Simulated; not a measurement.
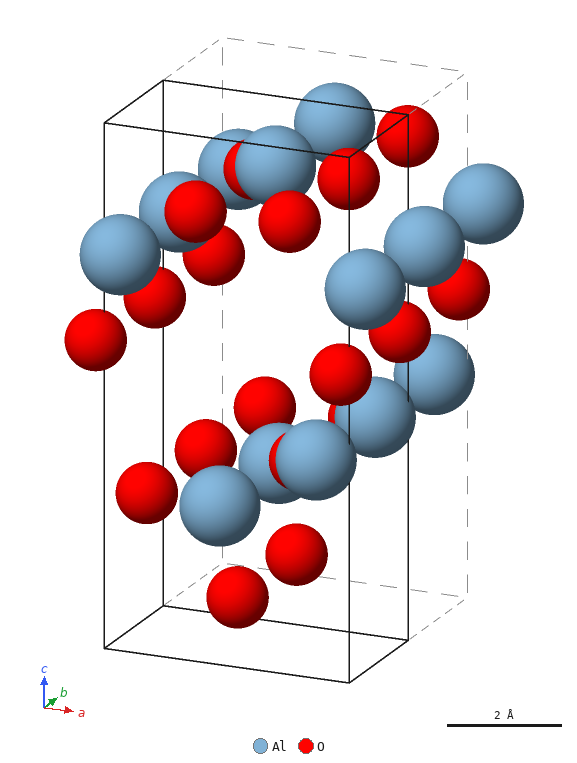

Spheres-only drawing of the structure, looking slightly off an axis. The picture spans 1×2×1 cells, one conventional unit cell being drawn with solid lines.

Al$_{2}$O$_{3}$, space group Pm (No. 6), a = 4.59 Å, b = 2.97 Å, c = 9.58 Å, α = 90.00°, β = 92.29°, γ = 90.00°.

Setup: DFT LDA, scalar-relativistic, plane waves, PAW; a 420 eV plane-wave basis, k-points about 0.30 Å⁻¹ apart, Gaussian smearing of 0.05 eV, no spin polarisation.

### What does the calculation say: metal or gapped?

A semiconductor at this level, with a gap of 2.96 eV on the k-mesh (the true edges may lie between mesh points, so the gap can be somewhat smaller).

### What is the computed pressure?

The computed pressure is -2.1 GPa (stretched: it would shrink). The stress isn't hydrostatic: its largest component is 4.2 GPa in size.

The initial geometry was a structure listed in the Materials Project. The cell was then strained or its atoms displaced on purpose. It was run through an electronic-structure code as a DFT input.

At this level of theory the run's own cell isn't at rest (forces up to 2.6 eV/Å), so its distances can differ from those at equilibrium, the more so the softer the solid.

The LDA single point behind this (10 atoms in its input) took 5 s of wall time on 2 threads of Intel Xeon Platinum 8488C (Sapphire Rapids), with a peak memory of 0.45 GiB. The command was `dft run input.yaml --threads 2 --pin off --max-ram 5120MiB --backend cpu --events-out ev --progress --plain --runs-dir out`. The host was shared with other jobs. The program was a development build.
